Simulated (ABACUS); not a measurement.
**CaCl₂: geometry relaxation (part 3 of 3)**

Continued. System: CaCl₂ (Pnnm, 6 atoms in the cell). Method: Kohn-Sham DFT of a periodic cell, r2SCAN, SG15 ONCV 1.2 PBE, no spin polarisation (ABACUS 3.10.1); cutoff 1074.85 eV, 3×3×4 k-mesh, fermi-dirac of 0.05 eV. The structure derives from an entry of the Crystallography Open Database.

Geometry of the input (Å; fractional positions):
```
6.2400  0.0000  0.0000
0.0000  6.4300  0.0000
0.0000  0.0000  4.2000
Ca 0.5000  0.5000  0.5000
Ca 0.0000  0.0000  0.0000
Cl 0.2250  0.8250  0.5000
Cl 0.7750  0.1750  0.5000
Cl 0.7250  0.6750  0.0000
Cl 0.2750  0.3250  0.0000
```

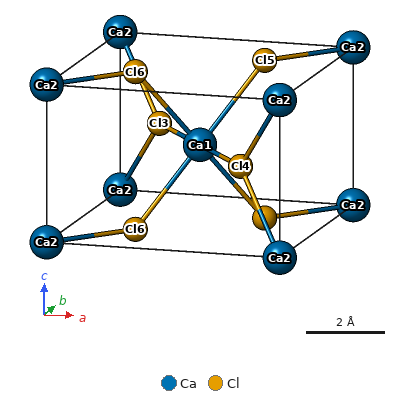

Figure 1. The geometry at step 2 of the log (ball-and-stick view of the cell of the calculation, seen slightly off an axis; atoms are numbered from 1 in the order of the input).

## Output, continued
```
 Relaxation is not converged yet!
DIRECT COORDINATES
    atom                   x                   y                   z     mag                  vx                  vy                  vz
taud_Ca1            0.5000000000        0.5000000000        0.5000000000  0.0000        0.0000000000        0.0000000000        0.0000000000
taud_Ca2            0.0000000000        0.0000000000        0.0000000000  0.0000        0.0000000000        0.0000000000        0.0000000000
taud_Cl1            0.2229675335        0.8270899319        0.5000000000  0.0000        0.0000000000        0.0000000000        0.0000000000
taud_Cl2            0.7770324665        0.1729100681        0.5000000000  0.0000        0.0000000000        0.0000000000        0.0000000000
taud_Cl3            0.7229675335        0.6729100681        0.0000000000  0.0000        0.0000000000        0.0000000000        0.0000000000
taud_Cl4            0.2770324665        0.3270899319        0.0000000000  0.0000        0.0000000000        0.0000000000        0.0000000000

                          Volume (Bohr^3) = 1135.126445
                             Volume (A^3) = 168.208184

 Lattice vectors: (Cartesian coordinate: in unit of a_0)
            +1.002434           +0.000000           +0.000000
            +0.000000           +1.038879           +0.000000
            +0.000000           +0.000000           +0.664773
 Reciprocal vectors: (Cartesian coordinate: in unit of 2 pi/a_0)
            +0.997572           -0.000000           +0.000000
            -0.000000           +0.962576           -0.000000
            +0.000000           -0.000000           +1.504274

 -------------------------------------------
 STEP OF RELAXATION : 3
 -------------------------------------------

[... set-up of the moved cell ...]

 PW ALGORITHM --------------- ION=   3  ELEC=   1--------------------------------
 Notice: Threshold on eigenvalues was too large.
 hsover_error=0.480000 > DRHO=0.000450
 Origin diag ethr = 0.010000
 New diag ethr = 0.000001

 Density error is 0.000001496168
                          Error Threshold = 0.000000938538
----------------------------------------------------------
     Energy           Rydberg                 eV
----------------------------------------------------------
 E_KohnSham     -269.6438477808      -3668.6927604634
 E_Harris       -269.6367161147      -3668.5957291683
 E_Fermi        0.2422023091         3.2953314724
----------------------------------------------------------

[... 2 further cycles ...]
 PW ALGORITHM --------------- ION=   3  ELEC=   4--------------------------------

 Density error is 0.000000005280
                          Error Threshold = 0.000000000110
----------------------------------------------------------
     Energy           Rydberg                 eV
----------------------------------------------------------
 E_KohnSham     -269.6371371527      -3668.6014576844
 E_KS(sigma->0) -269.6371371527      -3668.6014576844
 E_Harris       -269.6370830433      -3668.6007214882
 E_band         -34.7565348624       -472.8869168646
 E_one_elec     -110.2281075603      -1499.7303425768
 E_Hartree      67.7503776350        921.7911774874
 E_xc           -44.3954149693       -604.0306086567
 E_Ewald        -182.7639922581      -2486.6316839382
 E_entropy(-TS) 0.0000000000         0.0000000000
 E_descf        0.0000000000         0.0000000000
 E_exx          0.0000000000         0.0000000000
 E_Fermi        0.2421901083         3.2951654725
----------------------------------------------------------

 charge density convergence is achieved
 final etot is -3668.60145768439 eV
 EFERMI = 3.29516547249 eV

 STATE ENERGY(eV) AND OCCUPATIONS    NSPIN == 1
[... levels at 3 further k points ...]

------------------------------------------------------------------------------------------
 TOTAL-FORCE (eV/Angstrom)
------------------------------------------------------------------------------------------
                       Ca1         0.0000000000         0.0000000000         0.0000000000
                       Ca2         0.0000000000         0.0000000000         0.0000000000
                       Cl1        -0.0000199213         0.0136772286         0.0000000000
                       Cl2         0.0000199213        -0.0136772286         0.0000000000
                       Cl3        -0.0000199213        -0.0136772286         0.0000000000
                       Cl4         0.0000199213         0.0136772286         0.0000000000
------------------------------------------------------------------------------------------

----------------------------------------------------------------
 TOTAL-STRESS (KBAR)
----------------------------------------------------------------
         1.4131425803         0.0000000000         0.0000000000
        -0.0000000000         1.3529244037         0.0000000000
         0.0000000000         0.0000000000         1.6449952496
----------------------------------------------------------------
 TOTAL-PRESSURE: 1.470354 KBAR

 Largest gradient in force is 0.013677 eV/A.
 Threshold is 0.020000 eV/A.

 Largest gradient in stress is 1.644995 kbar.
 Threshold is 0.500000 kbar.

 Relaxation is not converged yet!
DIRECT COORDINATES
    atom                   x                   y                   z     mag                  vx                  vy                  vz
taud_Ca1            0.5000000000        0.5000000000        0.5000000000  0.0000        0.0000000000        0.0000000000        0.0000000000
taud_Ca2            0.0000000000        0.0000000000        0.0000000000  0.0000        0.0000000000        0.0000000000        0.0000000000
taud_Cl1            0.2229108256        0.8272773309        0.5000000000  0.0000        0.0000000000        0.0000000000        0.0000000000
taud_Cl2            0.7770891744        0.1727226691        0.5000000000  0.0000        0.0000000000        0.0000000000        0.0000000000
taud_Cl3            0.7229108256        0.6727226691        0.0000000000  0.0000        0.0000000000        0.0000000000        0.0000000000
taud_Cl4            0.2770891744        0.3272773309        0.0000000000  0.0000        0.0000000000        0.0000000000        0.0000000000

                          Volume (Bohr^3) = 1140.459516
                             Volume (A^3) = 168.998462

 Lattice vectors: (Cartesian coordinate: in unit of a_0)
            +1.004024           -0.000000           +0.000000
            +0.000000           +1.040626           +0.000000
            +0.000000           +0.000000           +0.665719
 Reciprocal vectors: (Cartesian coordinate: in unit of 2 pi/a_0)
            +0.995992           -0.000000           +0.000000
            +0.000000           +0.960960           -0.000000
            -0.000000           -0.000000           +1.502136

 -------------------------------------------
 STEP OF RELAXATION : 4
 -------------------------------------------

[... set-up of the moved cell ...]

 PW ALGORITHM --------------- ION=   4  ELEC=   1--------------------------------
 Notice: Threshold on eigenvalues was too large.
 hsover_error=0.480000 > DRHO=0.000152
 Origin diag ethr = 0.010000
 New diag ethr = 0.000000

 Density error is 0.000148227198
                          Error Threshold = 0.000000315968
----------------------------------------------------------
     Energy           Rydberg                 eV
----------------------------------------------------------
 E_KohnSham     -269.6371219098      -3668.6012502937
 E_Harris       -269.6903494185      -3669.3254477028
 E_Fermi        0.2395934553         3.2598361957
----------------------------------------------------------

[... 3 further cycles ...]
 PW ALGORITHM --------------- ION=   4  ELEC=   5--------------------------------

 Density error is 0.000000003522
                          Error Threshold = 0.000000000075
----------------------------------------------------------
     Energy           Rydberg                 eV
----------------------------------------------------------
 E_KohnSham     -269.6371629150      -3668.6018081989
 E_KS(sigma->0) -269.6371629150      -3668.6018081989
 E_Harris       -269.6371219024      -3668.6012501929
 E_band         -34.8976876013       -474.8073984018
 E_one_elec     -110.6810643953      -1505.8931364812
 E_Hartree      67.9002691481        923.8305561484
 E_xc           -44.3867552330       -603.9127869002
 E_Ewald        -182.4696124349      -2482.6264409659
 E_entropy(-TS) 0.0000000000         0.0000000000
 E_descf        0.0000000000         0.0000000000
 E_exx          0.0000000000         0.0000000000
 E_Fermi        0.2381845796         3.2406674580
----------------------------------------------------------

 charge density convergence is achieved
 final etot is -3668.60180819886 eV
 EFERMI = 3.24066745801 eV

 STATE ENERGY(eV) AND OCCUPATIONS    NSPIN == 1
 1/3 kpoint (Cartesian) = 0.00000 0.00000 0.00000 (13493 pws)
       1     -38.788523       0.055556
       2     -38.775732       0.055556
       3     -18.822525       0.055556
       4     -18.821558       0.055556
       5     -18.769031       0.055556
       6     -18.768723       0.055556
       7     -18.749157       0.055556
       8     -18.743186       0.055556
       9     -12.460849       0.055556
      10     -12.073915       0.055556
      11     -11.951166       0.055556
      12     -11.942801       0.055556
      13      -1.439040       0.055556
      14      -0.500612       0.055556
      15      -0.443551       0.055556
      16      -0.163698       0.055556
      17       0.103031       0.055556
      18       0.125507       0.055556
      19       0.128167       0.055556
      20       0.141078       0.055556
      21       0.841085       0.055556
      22       1.107298       0.055556
      23       1.127817       0.055556
      24       1.273199       0.055556
      25       7.383685       0.000000
      26       7.506138       0.000000
      27       8.014313       0.000000
      28       8.407422       0.000000
      29       8.492840       0.000000

 2/3 kpoint (Cartesian) = 0.33200 0.00000 0.00000 (13500 pws)
       1     -38.788500       0.111111
       2     -38.775752       0.111111
       3     -18.811039       0.111111
       4     -18.810759       0.111111
       5     -18.780666       0.111111
       6     -18.780604       0.111111
       7     -18.747664       0.111111
       8     -18.744660       0.111111
       9     -12.348683       0.111111
      10     -12.128896       0.111111
      11     -11.996221       0.111111
      12     -11.965358       0.111111
      13      -1.179437       0.111111
      14      -0.760290       0.111111
      15      -0.251474       0.111111
      16       0.033083       0.111111
      17       0.040918       0.111111
      18       0.066176       0.111111
      19       0.236575       0.111111
      20       0.381838       0.111111
      21       0.542491       0.111111
      22       0.693291       0.111111
      23       1.051174       0.111111
      24       1.201472       0.111111
      25       7.676801       0.000000
      26       7.855993       0.000000
      27       8.539620       0.000000
      28       8.601850       0.000000
      29       8.735955       0.000000

 3/3 kpoint (Cartesian) = 0.00000 0.32032 0.00000 (13482 pws)
       1     -38.788501       0.111111
       2     -38.775752       0.111111
       3     -18.811432       0.111111
       4     -18.810264       0.111111
       5     -18.781113       0.111111
       6     -18.780263       0.111111
       7     -18.747669       0.111111
       8     -18.744665       0.111111
       9     -12.354180       0.111111
      10     -12.145690       0.111111
      11     -11.974658       0.111111
      12     -11.963507       0.111111
      13      -1.133846       0.111111
      14      -0.644899       0.111111
      15      -0.200943       0.111111
      16      -0.015646       0.111111
      17       0.051162       0.111111
      18       0.090766       0.111111
      19       0.094004       0.111111
      20       0.347299       0.111111
      21       0.579615       0.111111
      22       0.673299       0.111111
      23       1.023824       0.111111
      24       1.090422       0.111111
      25       7.651013       0.000000
      26       7.810959       0.000000
      27       8.463525       0.000000
      28       8.678014       0.000000
      29       8.713655       0.000000

------------------------------------------------------------------------------------------
 TOTAL-FORCE (eV/Angstrom)
------------------------------------------------------------------------------------------
                       Ca1         0.0000000000         0.0000000000         0.0000000000
                       Ca2         0.0000000000         0.0000000000         0.0000000000
                       Cl1        -0.0024558821         0.0109543317         0.0000000000
                       Cl2         0.0024558821        -0.0109543317         0.0000000000
                       Cl3        -0.0024558821        -0.0109543317         0.0000000000
                       Cl4         0.0024558821         0.0109543317         0.0000000000
------------------------------------------------------------------------------------------

----------------------------------------------------------------
 TOTAL-STRESS (KBAR)
----------------------------------------------------------------
        -0.2392139668         0.0000000000         0.0000000000
         0.0000000000        -0.4334083978         0.0000000000
         0.0000000000         0.0000000000        -0.0955207669
----------------------------------------------------------------
 TOTAL-PRESSURE: -0.256048 KBAR

 Largest gradient in force is 0.010954 eV/A.
 Threshold is 0.020000 eV/A.

 Largest gradient in stress is 0.433408 kbar.
 Threshold is 0.500000 kbar.

 Relaxation is converged!

 --------------------------------------------
 !FINAL_ETOT_IS -3668.6018081988572703 eV
 --------------------------------------------
```

## Trajectory as extended XYZ (Å, eV, eV/Å), 4 frames, from step=0 to step=3
```
6
Lattice="6.2400 0.0000 0.0000 0.0000 6.4300 0.0000 0.0000 0.0000 4.2000" Properties=species:S:1:pos:R:3:forces:R:3 step=0 energy=-3668.58868 pressure_GPa=-0.03
Ca    3.1200    3.2150    2.1000    0.0000   0.0000   0.0000
Ca    0.0000    0.0000    0.0000    0.0000   0.0000   0.0000
Cl    1.4040    5.3048    2.1000   -0.1186   0.1259   0.0000
Cl    4.8360    1.1253    2.1000    0.1186  -0.1259   0.0000
Cl    4.5240    4.3403    0.0000   -0.1186  -0.1259   0.0000
Cl    1.7160    2.0897    0.0000    0.1186   0.1259   0.0000
6
Lattice="6.2471 0.0000 0.0000 0.0000 6.4546 0.0000 0.0000 0.0000 4.1758" Properties=species:S:1:pos:R:3:forces:R:3 step=1 energy=-3668.59780 pressure_GPa=0.04
Ca    3.1235    3.2273    2.0879    0.0000   0.0000   0.0000
Ca    0.0000    0.0000    0.0000    0.0000   0.0000   0.0000
Cl    1.3997    5.3313    2.0879   -0.0630   0.0730   0.0000
Cl    4.8474    1.1232    2.0879    0.0630  -0.0730   0.0000
Cl    4.5232    4.3505    0.0000   -0.0630  -0.0730   0.0000
Cl    1.7239    2.1041    0.0000    0.0630   0.0730   0.0000
6
Lattice="6.2552 0.0000 0.0000 0.0000 6.4826 0.0000 0.0000 0.0000 4.1482" Properties=species:S:1:pos:R:3:forces:R:3 step=2 energy=-3668.60146 pressure_GPa=0.15
Ca    3.1276    3.2413    2.0741    0.0000   0.0000   0.0000
Ca    0.0000    0.0000    0.0000    0.0000   0.0000   0.0000
Cl    1.3947    5.3617    2.0741    0.0000   0.0137   0.0000
Cl    4.8605    1.1209    2.0741    0.0000  -0.0137   0.0000
Cl    4.5223    4.3622    0.0000    0.0000  -0.0137   0.0000
Cl    1.7329    2.1204    0.0000    0.0000   0.0137   0.0000
6
Lattice="6.2651 -0.0000 0.0000 0.0000 6.4935 0.0000 0.0000 0.0000 4.1541" Properties=species:S:1:pos:R:3:forces:R:3 step=3 energy=-3668.60181 pressure_GPa=-0.03
Ca    3.1326    3.2468    2.0770    0.0000   0.0000   0.0000
Ca    0.0000    0.0000    0.0000    0.0000   0.0000   0.0000
Cl    1.3966    5.3719    2.0770   -0.0025   0.0110   0.0000
Cl    4.8685    1.1216    2.0770    0.0025  -0.0110   0.0000
Cl    4.5291    4.3683    0.0000   -0.0025  -0.0110   0.0000
Cl    1.7360    2.1252    0.0000    0.0025   0.0110   0.0000
```

## Summary

- outcome: converged
- space group (tolerance 0.01 Å): Pnnm (58)
- electrons treated: 48
- free energy: −3668.6018 eV
- Fermi energy: 3.241 eV
- gap on the k-point mesh: 6.11 eV
- pressure: −0.03 GPa
- final volume: 169.00 Å³
- largest force (length of the vector) at the end: 0.011 eV/Å
- final cell: a = 6.265 Å, b = 6.494 Å, c = 4.154 Å, α = 90.00°, β = 90.00°, γ = 90.00°
- hardware: 4 threads of Intel Xeon @ 2.90GHz (Ice Lake), 32 GiB of memory available, shared host
- wall time: 7.1 min (CPU time 29 min)
- peak memory: 1 GiB
